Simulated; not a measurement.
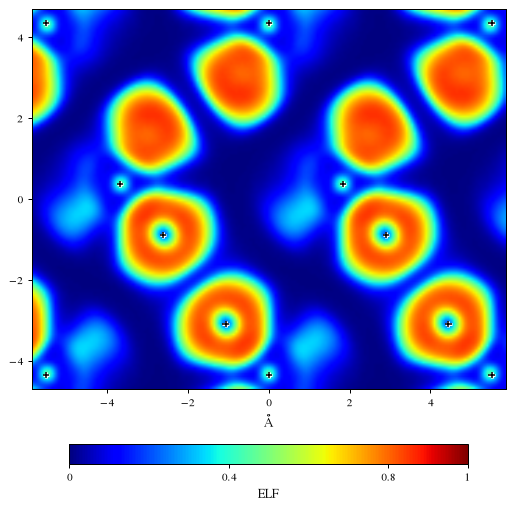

The ELF on a plane through atoms (crosses mark nuclei in the plane).

Method: DFT PBE, scalar-relativistic, plane waves, PAW.

Candidates:
A. TiAl₃, a = 3.85 Å, b = 3.85 Å, c = 8.62 Å, α = 90.00°, β = 90.00°, γ = 90.00°. Space group I4/mmm; a cell that goes back to a database of computed crystals (as listed there, or changed since), not necessarily the ambient phase; computed without spin polarisation; PAW files of the earlier set (soft_1).
B. SiO₂, a = 5.02 Å, b = 5.02 Å, c = 5.51 Å, α = 90.00°, β = 90.00°, γ = 120.00°. Space group P3₁21; a point of a scan over the structure, not its minimum; changed on purpose from its base cell (mode 9 frozen in at -0.099 Å, equal normal strain along x, y and z +0.0000); not relaxed (largest force 1.2 eV/Å); PAW files of the earlier set (soft_1).

Question: Which system is this?

Answer: Candidate B: SiO₂ on the (110) plane of the conventional cell, which holds Si and O.

Timing: of two timed runs behind this (PBE single point; inputs of 4 to 9 atoms), the shorter took 15 s of wall time and the longer 24 s, on 2 threads of Arm Neoverse N1. The hosts were shared with other jobs. The program was a development build.
